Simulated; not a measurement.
System: NbC, space group Fm-3m (No. 225).

Starting cell:
```yaml
crystal:
  lattice:
    - [0.00000, 2.20000, 2.20000]
    - [2.20000, 0.00000, 2.20000]
    - [2.20000, 2.20000, 0.00000]
  atoms:
    - { symbol: Nb, position: [0.00000, 0.00000, 0.00000] }
    - { symbol: C, position: [0.50000, 0.50000, 0.50000] }
```

Method: periodic Kohn-Sham DFT of a crystal at fixed atoms, scaled to the stated factor times the given cell; pressure positive in compression, energy less spherical unpolarised free atoms. Level: PBEsol.

| setting | value |
| --- | --- |
| method | all-electron LAPW |
| relativity | scalar |
| k mesh | 14×14×14 |
| occupations | Fermi–Dirac |
| smearing width | 0.05 eV |
| basis error target | 1 (meV/atom) |
| nucleus | Gaussian |

V(given) is 10.65 Å³/atom.

Describe the result: the energy less free atoms and pressure against V/V(given). The V/V(given) takes the values 0.94, 0.96, 0.98, 0.99, 1.00, 1.01, 1.02, 1.04, 1.06.

A third-order Birch–Murnaghan fit gives V0 = 11.01 Å³/atom, B0 = 320 GPa and B′ = 4.1. The energy less free atoms is −10.7926 eV/atom at V/V(given) 0.94 and −10.8938 eV/atom at 1.06; the lowest computed point is at V/V(given) 1.04 (−10.9000 eV/atom), and no other minimum shows. The pressure falls from 37.3 GPa at V/V(given) 0.94 to −7.5 GPa at 1.06, and changes sign near 1.03.

```csv
V/V(given),energy less free atoms (eV/atom),pressure (GPa)
0.94,-10.7926,37.3
0.96,-10.8358,27.9
0.98,-10.8671,19.3
0.99,-10.8786,15.3
1.00,-10.8875,11.6
1.01,-10.8940,8.0
1.02,-10.8982,4.6
1.04,-10.9000,-1.7
1.06,-10.8938,-7.5
```

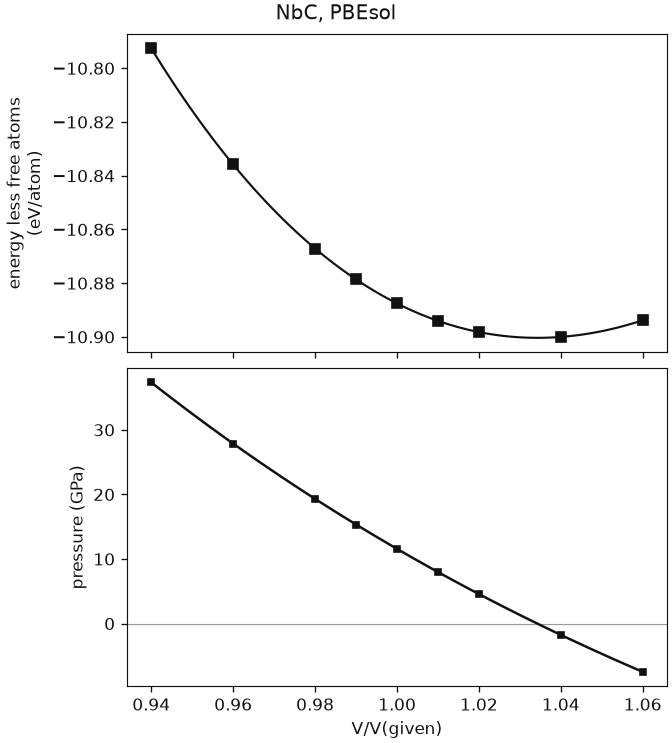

Cost: 9 timed runs behind this (inputs of 2 atoms) needed 9.6 to 12 s of wall time each (median 11 s), on one thread of AMD EPYC 9R45 (Zen 5). Launch command: `dft run input.yaml --threads 1 --pin off --max-ram 3072MiB --backend cpu --events-out ev --progress --plain --runs-dir out`. The hosts were shared with other jobs. The program was a development build.
